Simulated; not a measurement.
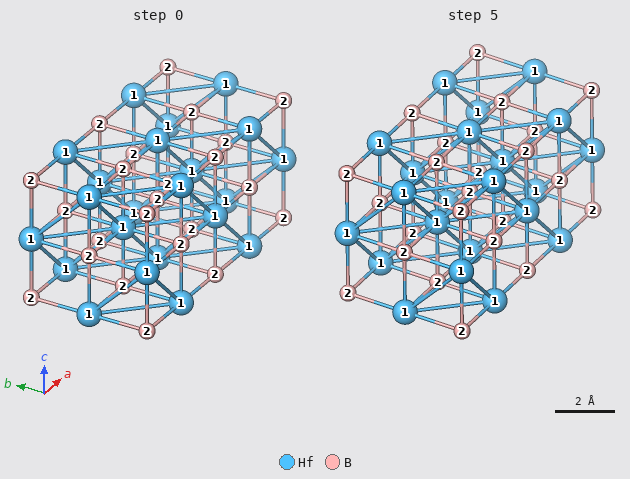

The structure of crystalline HfB (set up in Fm-3m) (coarse preliminary run) before (left) and after (right) a relaxation, at one scale.

Style: ball-and-stick. Shown: the conventional cell (4 times the calculation's cell), repeated 2 × 1 × 1 with one cell outlined, from a free direction. Lengths and directions refer to the drawn axes.

Case: input drawn at random.

Level of theory: DFT LDA, scalar-relativistic, plane waves, PAW. Settings: plane-wave cutoff 420 eV; k-point mesh 2 × 2 × 2; occupations gaussian; smearing width 0.1 eV; no spin polarisation; cell relaxed at fixed volume; force threshold 0.04 eV/Å; at most 5 steps.

**What changed between the two?**

No atom moves by more than 0.005 Å relative to the cell. The drawn cell changes at constant volume: a = b = c 4.620 → 4.626 Å (+0.1 %), α 90.0° → 87.0°, β 90.0° → 87.0°, γ 90.0° → 87.0°. Among the contacts that change: Hf1–Hf1 3.267 → 3.355 Å, Hf1–Hf1 (another image) 3.267 → 3.185 Å. Among the angles between lasting bonds that change: Hf1–B2–Hf1 90.0° → 93.0°, Hf1–B2–Hf1 90.0° → 87.0°. The space group (tolerance 0.01 Å) goes from Fm-3m (No. 225) to R-3m (No. 166). The energy falls by 40.6 meV per atom in 3 accepted moves (5 points after the start). All forces vanish by symmetry, so only the cell relaxes. The pressure goes from 16.91 to 14.87 GPa. At 2 points the geometry stayed and the basis and grid were re-selected for the new cell (energy shift of 0.2 meV per atom at most each time). The run took about 6 core-seconds on a shared host.

Limits of the set-up: the k-point mesh may be coarse for a cell with partly filled bands.
